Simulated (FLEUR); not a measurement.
**Na: 5 runs along one coordinate**

System: Na (Im-3m, 1 atom in the cell).
Method: Kohn-Sham DFT of a periodic cell, LDA, all-electron, no spin polarisation (FLEUR MaX-R8.1 (later development tree)).

The 5 runs differ only in the geometry, by an even scaling of the cell at fixed fractional positions. The structure derives from an entry of the Crystallography Open Database.

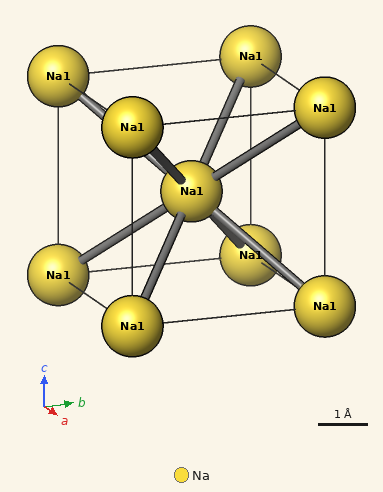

Figure 1. The structure of run 3 (ball-and-stick view of the cell 2 times as large as that of the calculation, set on its symmetry axes, seen slightly off an axis; atoms are numbered from 1 in the order of the input).

### Input of run 3
```
<?xml version="1.0" encoding="UTF-8" standalone="no"?>
<fleurInput fleurInputVersion="0.39">
   <comment>
      Na                                                                                                  
   </comment>
   <calculationSetup>
      <cutoffs Kmax="4.1" Gmax="12.7" GmaxXC="12.7" numbands="0"/>
      <scfLoop itmax="60" minDistance="0.00001" maxIterBroyd="15" imix="Anderson" alpha="0.05" precondParam="0.0" spinf="2.0" sdNocoIR="T"/>
      <coreElectrons ctail="T" frcor="F" kcrel="0" coretail_lmax="0"/>
      <xcFunctional name="vwn" relativisticCorrections="F"/>
      <magnetism jspins="1"/>
      <soc l_soc="F" theta="0.0" phi="0.0" spav="F"/>
      <expertModes spex="0" secvar="F"/>
      <geometryOptimization l_f="F" forcealpha="1.0" forcemix="BFGS" epsdisp="0.00001" epsforce="0.00001"/>
      <ldaU l_linMix="F" mixParam="0.05" spinf="1.0"/>
   </calculationSetup>
   <cell>
      <bzIntegration valenceElectrons="9.0" mode="hist" fermiSmearingEnergy="0.00183747">
         <kPointListSelection listName="default-1"/>
         <!-- k-points included here -->
         <xi:include xmlns:xi="http://www.w3.org/2001/XInclude" href="kpts.xml"> </xi:include>
      </bzIntegration>
      <!-- symmetry operations included here -->
      <xi:include xmlns:xi="http://www.w3.org/2001/XInclude" href="sym.xml"> </xi:include>
      <bulkLattice scale="1.0">
         <bravaisMatrix>
            <row-1>   -4.0459036327686002     4.0459036327686002     4.0459036327686002</row-1>
            <row-2>    4.0459036327686002    -4.0459036327686002     4.0459036327686002</row-2>
            <row-3>    4.0459036327686002     4.0459036327686002    -4.0459036327686002</row-3>
         </bravaisMatrix>
      </bulkLattice>
   </cell>
   <atomSpecies>
      <species name="Sodium (Na)" element="Na" atomicNumber="11">
         <mtSphere radius="2.66" gridPoints="879" logIncrement="0.013"/>
         <atomicCutoffs lmax="11" lnonsphr="8"/>
         <electronConfig flipSpins="F">
            <coreConfig>(1s1/2)</coreConfig>
            <valenceConfig>(2s1/2) (2p1/2) (2p3/2) (3s1/2)</valenceConfig>
            <stateOccupation state="(3s1/2)" spinUp="0.500000" spinDown="0.500000"/>
         </electronConfig>
         <energyParameters s="3" p="2" d="3" f="4"/>
         <lo type="SCLO" l="0" n="2" eDeriv="0"/>
         <lo type="HELO" l="1" n="3" eDeriv="0"/>
         <lo type="HELO" l="1" n="3" eDeriv="1"/>
         <lo type="SCLO" l="2" n="3" eDeriv="2"/>
         <lo type="SCLO" l="3" n="4" eDeriv="2"/>
      </species>
   </atomSpecies>
   <atomGroups>
      <atomGroup species="Sodium (Na)">
         <relPos label="                   1">.0000000000 .0000000000 .0000000000</relPos>
         <force calculate="T" relaxXYZ="TTT"/>
      </atomGroup>
   </atomGroups>
   <output dos="F" band="F" slice="F">
      <checks vchk="F" cdinf="F"/>
      <bandDOS minEnergy="-.5*Htr" maxEnergy="0.5*Htr" sigma="0.015" storeEVData="T"/>
      <vacuumDOS vacdos="F" integ="F" star="F" nstars="0" locx1="0.0" locy1="0.0" locx2="0.0" locy2="0.0" nstm="0" tworkf="0.0"/>
      <unfoldingBand unfoldBand="F" supercellX="1" supercellY="1" supercellZ="1"/>
      <plotting iplot="0" polar="F">
         <plot TwoD="T" vec1="  1.0  0.0  0.0" vec2="  0.0  1.0  0.0" vec3="  0.0  0.0  1.0" zero="  0.0  0.0  0.0" file="plot"/>
      </plotting>
      <chargeDensitySlicing numkpt="0" minEigenval="0.0" maxEigenval="0.0" nnne="0" pallst="F"/>
      <specialOutput eonly="F"/>
      <moessbauerParams electricFieldGradient="T" isomerShift="T" coreHyperfine="T" valenceHyperfine="T"/>
      <magneticCircularDichroism mcd="F" energyLo="-10.0" energyUp="0.0"/>
   </output>
  <!-- We include the file relax.xml here to enable relaxations (see documentation) -->
  <xi:include xmlns:xi="http://www.w3.org/2001/XInclude" href="relax.xml"> <xi:fallback/> </xi:include>
</fleurInput>
```

Lattice vectors (Å) and fractional positions of run 3:
```
  -2.141000    2.141000    2.141000
   2.141000   -2.141000    2.141000
   2.141000    2.141000   -2.141000
Na  0.000000  0.000000  0.000000
```

Run 2 has the same physical settings and fractional positions; its lattice vectors (Å) are:
```
  -2.112064    2.112064    2.112064
   2.112064   -2.112064    2.112064
   2.112064    2.112064   -2.112064
```

### Results, with one run withheld

```tsv
run	volume per atom (Å³)	free energy per atom, from the lowest run given (meV)
1	36.901	0.00
2	37.686	?
3	39.256	14.25
4	40.827	26.13
5	41.612	32.63
```

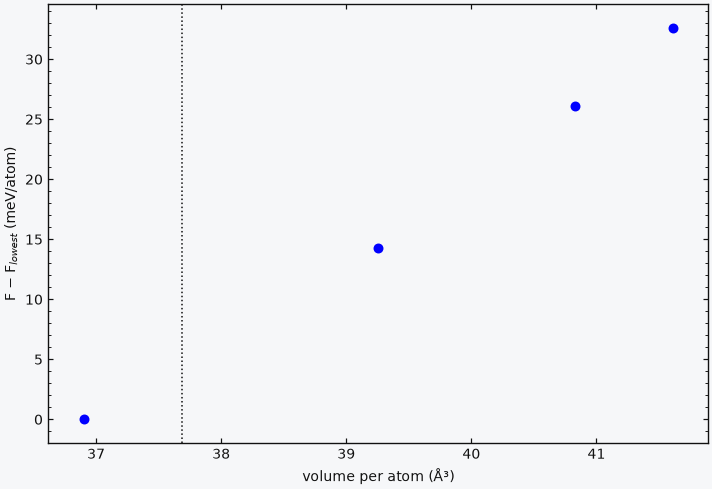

Figure 2. Free energy per atom of the runs given; the dotted line marks run 2.

Fit the runs given and predict run 2.

A quadratic polynomial in V^(−2/3) (the Birch–Murnaghan form), fitted to the 4 runs given, misses them by under 0.01 meV per atom. With x = V^(−2/3) − 0.08610 Å⁻², it reads F = 16.577 − 5008.7 x + 2.3929e+05 x² (meV per atom). At run 2 it gives 4.20 meV per atom, and the run itself gives 4.20. The fit has no minimum inside this range.

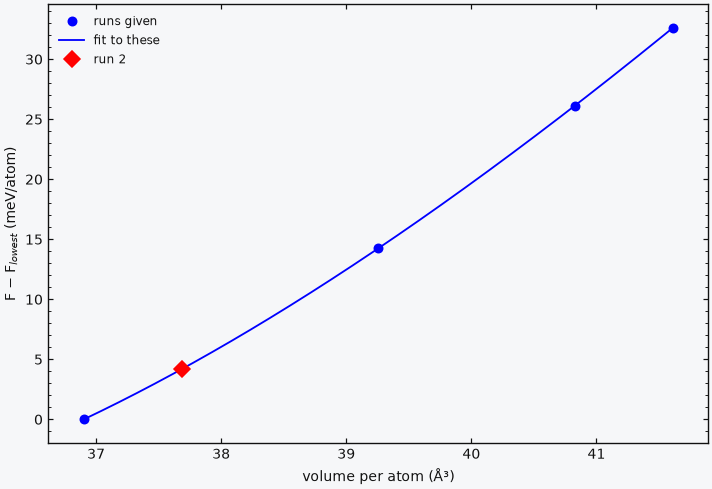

Figure 3. The fit and the withheld run.

### Output (run 2)
```
Welcome to FLEUR        (www.flapw.de)
      MaX-Release 8.1          (www.max-centre.eu)

 ========== k-point set info ==========
 Selected k-point list: default-1
 k-point list type: mesh
 9 x 9 x 9
 Number of k points: 35

 ------------Calculation Setup---------------------------
 Number of MPI-tasks      :            1
 Number of PE/node        :            1
 Number of OMP-threads    :            1
 Most efficient MPI parallelization for:
           1           5           7          35
 Additional eigenvalue parallelization possible
 Number of basis functions:          356
 Approximate size of matrices (H+S) per k-point:         0.002 GB
 --------------------------------------------------------

 Iteration:     1   Distance:       0.67030505 me/bohr^3

 Iteration:     2   Distance:       0.63276473 me/bohr^3

 Iteration:     3   Distance:       0.26784505 me/bohr^3

 Iteration:     4   Distance:       0.02616312 me/bohr^3

 Iteration:     5   Distance:       0.02255731 me/bohr^3

 Iteration:     6   Distance:       0.00264752 me/bohr^3

 Iteration:     7   Distance:       0.00609462 me/bohr^3

 Iteration:     8   Distance:       0.00107709 me/bohr^3

 Iteration:     9   Distance:       0.00001107 me/bohr^3

 Iteration:    10   Distance:       0.00001063 me/bohr^3

 Iteration:    11   Distance:       0.00000050 me/bohr^3

 ********************************************************************
 Run finished successfully
 Stop message:
   all done
 ********************************************************************
```

Wall time of the runs: LDA equation of state (4 runs), 6.5 to 8.4 s each; LDA band structure, 9.9 s. They ran on one thread of Intel Xeon 6975P-C (Granite Rapids). Launch command of the longest: `inpgen -f crystal.txt -profile fastHighL; fleur_MPI; fleur_MPI (bands)`. The times give a sense of scale, and aren't a controlled comparison. The hosts were shared with other jobs, which can slow a run.
